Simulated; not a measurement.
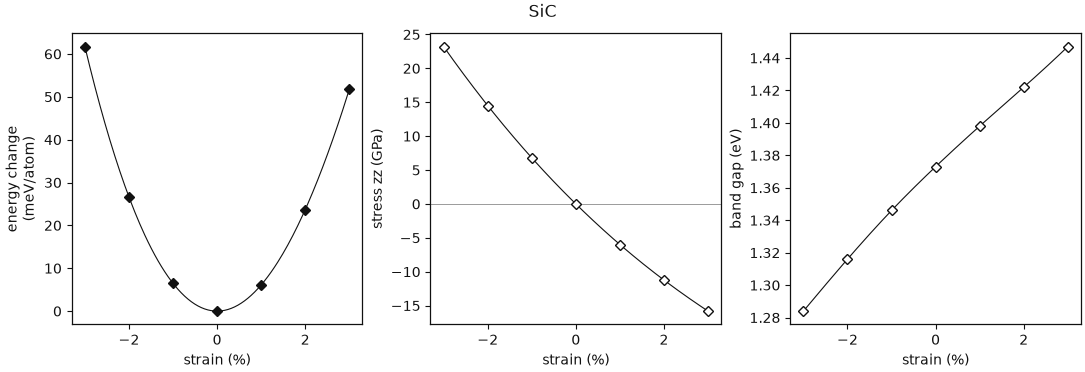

Method: energy, stress and cell of a relaxed crystal along a series of strains, atoms and what the cell freedom names relaxed within the symmetry; stress is positive in compression; plane waves with PAW datasets, Γ-centred k mesh; energies extrapolated to zero smearing. Level: PBE, no spin polarisation.

- wave cutoff: 420 eV
- k mesh: 10×10×6
- occupations: Gaussian
- smearing width: 0.02 eV
- strain kind: isotropic
- cell freedom: cell held, all vectors scaled

Cell as given: a = 3.097 Å, b = 3.097 Å, c = 4.380 Å, α = 90.00°, β = 90.00°, γ = 90.00°; 4 atoms.

Caption: Energy change, stress zz and band gap against strain for SiC, space group F-43m (No. 216).

The energy rises on both sides of the starting structure, which is therefore the lowest of these points. The energy change is 61.71 meV/atom at strain −3 % and 51.71 meV/atom at 3 %; the lowest computed point is at strain 0 % (0.00 meV/atom), in a single well. The stress zz falls from 23.21 GPa at strain −3 % to −15.81 GPa at 3 %, and changes sign near 0 %. The band gap stays open and runs from 1.284 eV at strain −3 % to 1.447 eV at 3 %.

One of the inputs:
```
crystal:
  lattice:
    - [2.1898629709, 2.1898629709, 0.0]
    - [-2.1898629709, 2.1898629709, 0.0]
    - [0.0, 0.0, 4.3797259417]
  atoms:
    - { symbol: Si, position: [0.5, 0.0, 0.75] }
    - { symbol: Si, position: [0.0, 0.5, 0.25] }
    - { symbol: C, position: [0.0, 0.0, 0.0] }
    - { symbol: C, position: [0.5, 0.5, 0.5] }
basis:
  ecutwfc: 420
kpoints:
  mp_grid: { grid: [10, 10, 6] }
hamiltonian:
  xc: pbe
scf:
  occupations: { method: gaussian, width: 0.02 }
output:
  forces: true
  stress: true
  eigenvalues: true
```

Run as:
```bash
dft run input.yaml --threads 1 --pin off --max-ram 2560MiB --backend cpu --events-out ev --progress --plain --runs-dir out
```

Cost: 7 timed runs behind this (PBE single point; inputs of 4 atoms) took 1.2 to 1.4 s of wall time each (median 1.3 s), on one thread of AMD EPYC 9R45 (Zen 5). The hosts were shared, so the times are rough. The program was a development build.
